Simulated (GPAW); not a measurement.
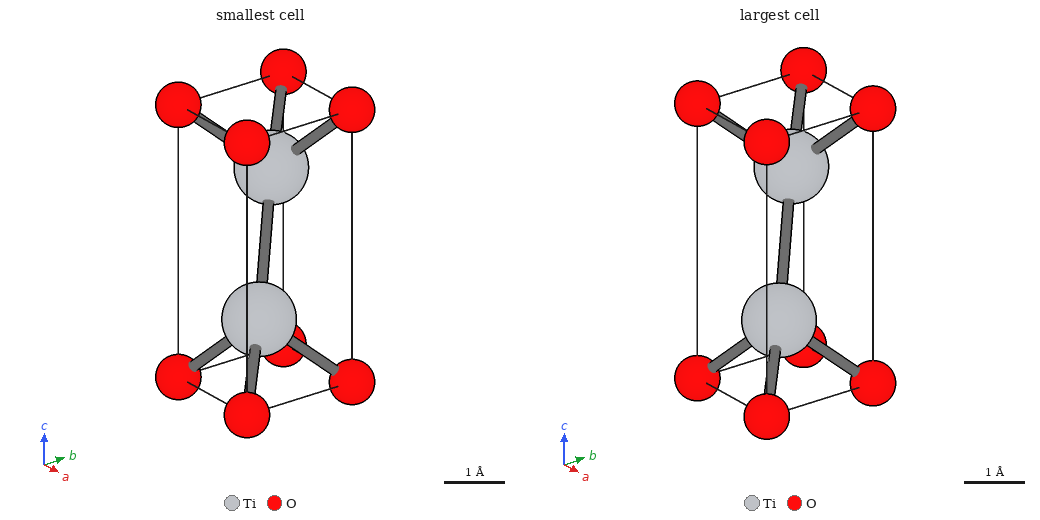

Ti2O, space group P-3m1 (No. 164), relaxed (cell and atoms, zero pressure) with five choices of dispersion term on top of PBEsol; the smallest and the largest of the relaxed conventional cells are drawn to one scale (sticks follow a distance rule). The start was a structure as deposited in the Crystallography Open Database.

Alike in all runs: GPAW 26.7.0; functional PBEsol; potentials PAW data sets generated in the run's folder for this functional; cutoff 800 eV; k mesh 8 × 8 × 4 on the run's cell of 3 atoms; occupations fermi-dirac, width 0.05 eV; no spin polarisation; no spin-orbit coupling. All runs are metallic.

| level | volume (Å³/atom) | a (Å) | c (Å) |
| --- | --- | --- | --- |
| none | ? | ? | ? |
| D3(BJ)-ATM | 11.65 | 2.932 | 4.693 |
| D4 | 11.84 | 2.951 | 4.712 |
| D3(BJ) | 11.58 | 2.926 | 4.686 |
| D3 | 11.68 | 2.936 | 4.695 |

### Fill in the row of none.

Volume 11.94 Å³/atom; a 2.958 Å; c 4.726 Å. That is the largest volume of all.

### Order the levels by the relaxed volume, smallest first.

D3(BJ) (11.58 Å³/atom), D3(BJ)-ATM (11.65 Å³/atom), D3 (11.68 Å³/atom), D4 (11.84 Å³/atom), none (11.94 Å³/atom). Rows within a few tenths of a per cent can't be told apart.

Caveat: later steps reuse the first step's grids; pairwise dispersion terms can overbind metals strongly.

Cost: 5 timed runs behind this (inputs of 3 atoms) needed 3.1 to 8.4 min of wall time each (median 4 min), on one thread of Arm Neoverse V1. Among them: PBEsol+D3(BJ) cell relaxation, 3.1 min; PBEsol+D3 cell relaxation, 3.8 min; PBEsol cell relaxation, 4.6 min; PBEsol+D4 cell relaxation, 8.4 min. The times give a sense of scale, and aren't a controlled comparison. The hosts were shared, so the times are rough.
